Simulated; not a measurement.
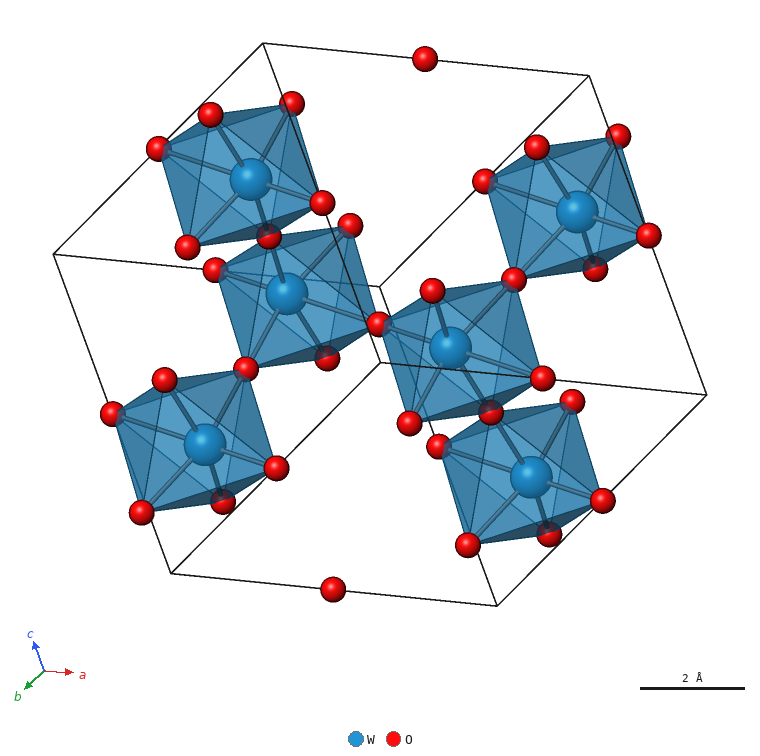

The structure as given in the input (polyhedral view of the cell of the calculation, seen at an oblique angle; polyhedra are completed across the faces of the cell).

## Geometry relaxation of WO3 (part 1 of 2)

WO3 (P4/nmm, 16 atoms in the cell), computed with DFT PBE, scalar-relativistic, plane waves, PAW, no spin polarisation.

The structure derives from a Materials Project entry. It belongs to a series of runs on one base structure; here: 0 of 4 W sites taken by Ta, cell and atoms relaxed.

Input:
```yaml
crystal:
  lattice:
    - [-5.3430750908, 0.0, 4.0136919045]
    - [0.0, 5.3430750908, -4.0136919045]
    - [0.0, -5.3430750908, -4.0136919045]
  atoms:
    - { symbol: W, position: [0.5, 0.2842749668, 0.2842749668] }
    - { symbol: W, position: [0.5, 0.7842749668, 0.7842749668] }
    - { symbol: W, position: [1.0, 0.7157250332, 0.2157250332] }
    - { symbol: W, position: [1.0, 0.2157250332, 0.7157250332] }
    - { symbol: O, position: [0.5, 0.5025059143, 0.5025059143] }
    - { symbol: O, position: [0.5, 0.0025059143, 0.0025059143] }
    - { symbol: O, position: [0.0, 0.9974940857, 0.4974940857] }
    - { symbol: O, position: [0.0, 0.4974940857, 0.9974940857] }
    - { symbol: O, position: [0.75, 0.5, 0.25] }
    - { symbol: O, position: [0.75, 1.0, 0.75] }
    - { symbol: O, position: [0.75, 0.75, 0.0] }
    - { symbol: O, position: [0.75, 0.25, 0.5] }
    - { symbol: O, position: [0.25, 0.5, 0.75] }
    - { symbol: O, position: [0.25, 1.0, 0.25] }
    - { symbol: O, position: [0.25, 0.25, 0.0] }
    - { symbol: O, position: [0.25, 0.75, 0.5] }
basis:
  ecutwfc: 420
kpoints:
  mp_grid: { grid: [8, 8, 8] }
hamiltonian:
  xc: pbe
scf:
  occupations: { method: gaussian, width: 0.1 }
output:
  forces: true
  stress: true
  eigenvalues: true
relax:
  adjacent_minimum: "off"
  f_tol: 0.015
  max_steps: 60
  cell: { stress_tol: 0.15 }
```

Launched with:
```bash
dft run input.yaml --threads 2 --pin off --max-ram 5120MiB --backend cpu --events-out ev --progress --plain --runs-dir out
```

What the program printed:
```
Engine: dft, x86_64-unknown-linux-gnu
Pseudopotentials: kind: paw
Pseudopotential: W, paw, valence charge 14, recommended cutoff 420 eV (normal), W.paw
Pseudopotential: O, paw, valence charge 6, recommended cutoff 420 eV (normal), O.paw
Functional definition: PBE
  parameter kappa = 0.804
  parameter beta = 0.06672455060314922
  exchange = pbe_x(kappa = kappa, mu = beta*pi^2/3)
  correlation = pbe_c(beta = beta)
Crystal: 16 atoms, lattice volume = 229.169 Å³
Basis set: ecut = 420 eV, 4445 PW (Γ), exchange–correlation on 90×90×90 points (8 copies of the dense FFT grid, shifted against one another)
Bands: 80, of which v1, the nominal top of the filled ones, is band 64 counted from 1 (63 counted from 0)
Symmetry: 32 space group operations
Space group: P4/nmm (ITA 129), of the structure as read, at distance tolerance 6.1e-5 Å
k-points: 59 of 512
Non-local potential: W, projectors of the file, l = 0: 3, l = 1: 2, l = 2: 2, l = 3: 1
Non-local potential: O, projectors of the file, l = 0: 2, l = 1: 2, l = 2: 1
PAW form: soft (Blöchl's): semilocal exchange-correlation on the pseudo side does not see the compensation charge
PAW one-centre angular grid: W, 590 points (default); XC on 64 Gauss nodes
PAW one-centre angular grid: O, 110 points (default); XC on 64 Gauss nodes
Initial density: superposition of atomic densities (neutral atoms: chi_scale 0, normalization atom), corrected by the library's trained network
Initial wavefunctions: pseudopotential atomic-orbital guess
Functional: x = pbe(κ = 0.804, μ = 0.2195149727645171), c = pbe(β = 0.06672455060314922)
SCF iter   1: F=—  HF=-48353.559099 eV  |F-HF|=—  |Δ(HF+E_count)|=         —  Δρ=2.86e-3  dr2=1.20e-2  ethr=1.77e-3  ⟨swp⟩=5.8  Hψ=18029  notcnv=0  defer=44
preconditioner: auto → Resta (q_TF=auto, 2.476 Å⁻¹)  ε∞=5.6  [insulator: Δε(μ)=0.616 eV  Ē_g=11.228 eV  σ=0.100 eV  W_gap=1.00  n_scr=54 (ndim 8)  ℏωp=24.0 eV  f_vac=0.204  D(μ)=0.00/eV (n_scr^D=0)  ε∞_Penn≈5.6]
SCF iter   2: F=—  HF=-48353.559168 eV  |F-HF|=—  |Δ(HF+E_count)|=   6.88e-5  Δρ=1.69e-3  dr2=3.12e-3  ethr=9.35e-6  ⟨swp⟩=2.0  Hψ=8563  notcnv=0  defer=63
SCF iter   3: F=—  HF=-48353.559614 eV  |F-HF|=—  |Δ(HF+E_count)|=   4.46e-4  Δρ=7.40e-4  dr2=1.12e-3  ethr=2.44e-6  ⟨swp⟩=2.0  Hψ=6653  notcnv=0  defer=63
SCF iter   4: F=—  HF=-48353.559687 eV  |F-HF|=—  |Δ(HF+E_count)|=   7.35e-5  Δρ=1.54e-4  dr2=5.56e-5  ethr=8.76e-7  ⟨swp⟩=2.1  Hψ=6228  notcnv=0  defer=63
SCF iter   5: F=—  HF=-48353.559560 eV  |F-HF|=—  |Δ(HF+E_count)|=   1.27e-4  Δρ=9.71e-5  dr2=2.02e-5  ethr=4.34e-8  ⟨swp⟩=2.0  Hψ=6646  notcnv=0  defer=63
SCF iter   6: F=—  HF=-48353.559560 eV  |F-HF|=—  |Δ(HF+E_count)|=   2.50e-7  Δρ=3.17e-5  dr2=2.09e-6  ethr=1.58e-8  ⟨swp⟩=2.0  Hψ=6311  notcnv=0  defer=63
SCF iter   7: F=—  HF=-48353.559561 eV  |F-HF|=—  |Δ(HF+E_count)|=   6.02e-7  Δρ=1.18e-5  dr2=4.34e-7  ethr=1.63e-9  ⟨swp⟩=1.0  Hψ=4143  notcnv=0  defer=63
SCF iter   8: F=-48353.559561 eV  HF=-48353.559561 eV  |F-HF|=5.46e-9  |Δ(HF+E_count)|=   1.42e-7  Δρ=1.88e-6  dr2=1.76e-8  ethr=7.81e-11  ⟨swp⟩=9.9  Hψ=19091  notcnv=0
SCF 1 converged in 8 iterations: F = -48353.559561 eV  dr2 = 1.76e-8
  greatest PAW one-centre occupation: 1.000 electrons in one spin orbital (limit 2), on the W atom at site 3 (counted from 0), in its partial waves of l = 0
relax step   1: F+E_penalty+E_count = -48353.55956078 eV  Δ(F+E_penalty+E_count) = +0.000e0 eV  max|allowed force component| = 1.719e-3 eV/Å  Δτ_max = 0.0000 Å  P = +0.019 GPa  Ω = 229.169 Å³  (8 SCF iters, dr2 threshold 1.00e-7 eV, accepted)
Initial density: handed on by an earlier stage of this run
Initial wavefunctions: pseudopotential atomic-orbital guess (no wavefunctions were taken with the density)
iter 1 solved again at ethr=3.42e-8 eV; its pass at ethr=3.10e-3 eV (dr2=4.37e-5 eV) is discarded
SCF iter   1: F=—  HF=-48353.559679 eV  |F-HF|=—  |Δ(HF+E_count)|=         —  Δρ=1.93e-6  dr2=1.74e-8  ethr=3.42e-8  ⟨swp⟩=4.1  Hψ=33425  notcnv=0
preconditioner: auto → Resta (q_TF=auto, 2.476 Å⁻¹)  ε∞=5.6  [insulator: Δε(μ)=0.619 eV  Ē_g=11.233 eV  σ=0.100 eV  W_gap=1.00  n_scr=54 (ndim 8)  ℏωp=24.0 eV  f_vac=0.206  D(μ)=0.00/eV (n_scr^D=0)  ε∞_Penn≈5.6]
SCF iter   2: F=—  HF=-48353.559561 eV  |F-HF|=—  |Δ(HF+E_count)|=   1.18e-4  Δρ=1.37e-6  dr2=9.68e-9  ethr=1.36e-11  ⟨swp⟩=3.4  Hψ=10543  notcnv=0
SCF iter   3: F=—  HF=-48353.559561 eV  |F-HF|=—  |Δ(HF+E_count)|=   4.39e-9  Δρ=9.15e-7  dr2=1.55e-9  ethr=7.56e-12  ⟨swp⟩=2.0  Hψ=6411  notcnv=0
SCF iter   4: F=-48353.559561 eV  HF=-48353.559561 eV  |F-HF|=2.91e-11  |Δ(HF+E_count)|=  2.18e-10  Δρ=2.63e-7  dr2=1.07e-10  ethr=1.13e-12  ⟨swp⟩=6.7  Hψ=16552  notcnv=0
SCF 2 converged in 4 iterations: F = -48353.559561 eV  dr2 = 1.07e-10
relax step   2: F+E_penalty+E_count = -48353.55956078 eV  Δ(F+E_penalty+E_count) = -2.241e-9 eV  max|allowed force component| = 1.704e-3 eV/Å  Δτ_max = 0.0000 Å  P = +0.019 GPa  Ω = 229.169 Å³  stress off target by 2.82e-2 GPa  SCF on the basis re-selected at this cell (its energy is not comparable with the rows above)  (4 SCF iters)
```

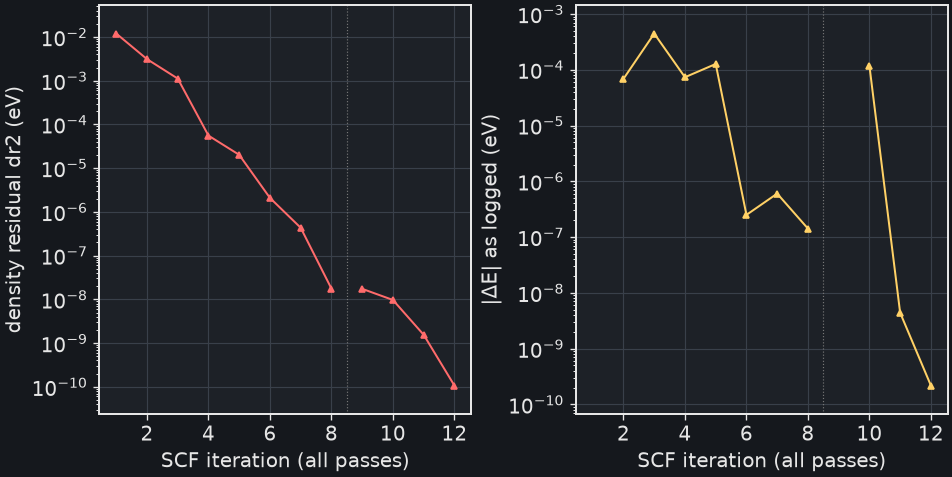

Convergence of the self-consistent field: density residual dr2 and size of the energy change against the SCF iteration. The dotted lines part the SCF passes of the relaxation: geometry steps, rejected trials and re-solves on a re-selected basis. The passes take 8 and 4 iterations.

```
basis re-selected at this cell: Δ(F+E_penalty+E_count) = -2.241e-9 eV, ΔP = +0.000 GPa vs the last step (what re-selecting the basis moved, of the pressure what is left beyond the Pulay correction that the steps carried, after the strain that the cell walked since its last selection, with what the two solves' SCF thresholds leave and, on support functions, any second-order correction that the steps lacked; it is no measure of the basis error at this ecutwfc). This SCF's stress stands 2.82e-2 GPa from its target on what of the cell is left free (relax.cell.stress_tol is 1.50e-1 GPa) and its largest allowed force component is 1.70e-3 eV/Å (relax.f_tol is 1.50e-2 eV/Å): within both
SCF converged after 4 iterations
Free energy (F): -48353.559561 eV
Harris-Foulkes:  -48353.559561 eV  (|F-HF|=2.91e-11)
Internal energy: -48353.559561 eV  (E = F + TS)
E sigma→0 (E₀):  -48353.559561 eV
Entropy (-TS):   -0.000000 eV (-0.000 meV/atom)
Fermi energy:    6.044983 eV
--- Per-component energies (eV) ---
  E_band       = -1452.792480
  E_kinetic    = 3873.837685
  E_local      = -11064.934204  (includes V_loc(G=0)·N_el)
  E_nonlocal   = 566.463293
  E_hartree    = 4079.145001
  E_xc         = -1938.890602
  E_vxc        = -2064.848475  (∫ρ·V_xc dr)
  E_paw        = -36142.042776  (= ΣΔE_a)
  E_vpaw       = -921.629905  (= ΣTr[D̂ρ^β])
  E_aug_tail   = 0.029275  (compensation charges beyond the density's cutoff)
  E_ewald      = -7727.167232
  E_smearing   = -0.000000  (= −TS)
  E_closure    = -0.000000  (closes the sum)
  Σ components = -48353.559561   (vs F -48353.559561, Δ=0.00e0)
--- Forces (eV/Å), atoms counted from 1 ---
  atom   1  W     -0.00000000     0.00000000    -0.00170364
  atom   2  W     -0.00000000     0.00000000    -0.00170364
  atom   3  W      0.00000000     0.00000000     0.00170364
  atom   4  W      0.00000000     0.00000000     0.00170364
  atom   5  O     -0.00000000    -0.00000000     0.00011071
  atom   6  O     -0.00000000    -0.00000000     0.00011071
  atom   7  O      0.00000000    -0.00000000    -0.00011071
  atom   8  O      0.00000000    -0.00000000    -0.00011071
  atom   9  O      0.00000000    -0.00000000     0.00000000
  atom  10  O      0.00000000    -0.00000000     0.00000000
  atom  11  O      0.00000000     0.00000000    -0.00000000
  atom  12  O      0.00000000     0.00000000    -0.00000000
  atom  13  O      0.00000000    -0.00000000     0.00000000
  atom  14  O      0.00000000    -0.00000000     0.00000000
  atom  15  O      0.00000000     0.00000000     0.00000000
  atom  16  O      0.00000000     0.00000000     0.00000000
  max |Σ_I F_I| component: 1.30e-18 eV/Å
--- Stress (GPa, compression-positive) ---
        0.014481       0.000000       0.000000
        0.000000       0.014481       0.000000
        0.000000       0.000000       0.028206
  P = ⅓ Tr σ = 0.0191 GPa (0.191 kbar)
--- Band table (eV; the first three rows and the last of 59) ---
```

Time and hardware: the PBE cell relaxation behind this (16 atoms in its input) needed 2.2 min (wall time) on 2 threads of AMD EPYC (Zen 3), with a peak memory of 1.1 GiB. The host was shared with other jobs. The program was a development build.
